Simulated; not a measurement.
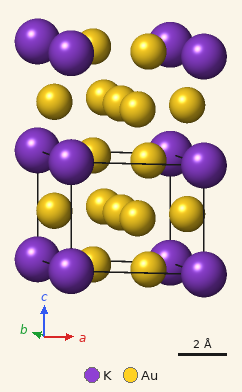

Starting structure of a crystal of KAu5 (built on the database_191 type). A spheres-only model of the cell of the calculation, repeated 1 × 1 × 2 with one cell outlined, seen from a free direction.

Case: structure reported for this formula (P6/mmm, No. 191).

All numbers below come from DFT PBE, scalar-relativistic, plane waves, PAW.

Input
```yaml
crystal:
  lattice:
    - [5.7747139508, 0.0, 0.0]
    - [-2.8873569754, 5.001048981, 0.0]
    - [0.0, 0.0, 4.5733366699]
  atoms:
    - { symbol: K, position: [0.0, 0.0, 0.0] }
    - { symbol: Au, position: [0.5, 0.0, 0.5] }
    - { symbol: Au, position: [0.5, 0.5, 0.5] }
    - { symbol: Au, position: [0.0, 0.5, 0.5] }
    - { symbol: Au, position: [0.3333333333, 0.6666666667, 0.0] }
    - { symbol: Au, position: [0.6666666667, 0.3333333333, 0.0] }
basis:
  ecutwfc: 420
kpoints:
  mp_grid: { grid: [6, 6, 8] }
hamiltonian:
  xc: pbe
scf:
  occupations: { method: gaussian, width: 0.1 }
output:
  forces: true
  stress: true
  eigenvalues: true
relax:
  adjacent_minimum: "off"
  f_tol: 0.01
  max_steps: 80
  cell: { stress_tol: 0.05 }
```

Launched with:
```bash
dft run input.yaml --threads 1 --pin off --max-ram 2560MiB --backend cpu --events-out ev --progress --plain --runs-dir out
```

**Where does the relaxation end?**

No atom moves by more than 0.005 Å relative to the cell. Cell: a = b 5.775 → 5.802 Å (+0.5 %), c 4.573 → 4.545 Å (−0.6 %). Volume +0.3 %. Among the contacts that change: K1–Au5 3.334 → 3.350 Å, Au2–Au3 2.887 → 2.901 Å, Au2–Au5 2.830 → 2.823 Å. The space group stays P6/mmm (No. 191). After 3 accepted moves (4 points after the start) the energy has fallen by 2.3 meV per cell of the calculation. All forces vanish by symmetry, so only the cell relaxes. Pressure: 0.05 GPa at the start and 0.00 GPa at the end. At 1 point the geometry stayed and the basis and grid were re-selected for the new cell (energy shift of 0.1 meV per cell of the calculation at most each time).

Step by step:

```tsv
step	E − E(0), meV/atom	pressure, GPa	volume, Å³/atom	note
0	0.00	0.05	22.013	
1	-0.36	0.06	22.062	
2	-0.35	-0.07	22.102	
3	-0.36	0.00	22.084	
4	-0.38	0.00	22.084	same geometry, new basis
```

The PBE cell relaxation behind this (6 atoms in its input) took 71 s of wall time on one thread of Arm Neoverse V2, with a peak memory of 0.5 GiB. The host was shared, and the program was a development build.
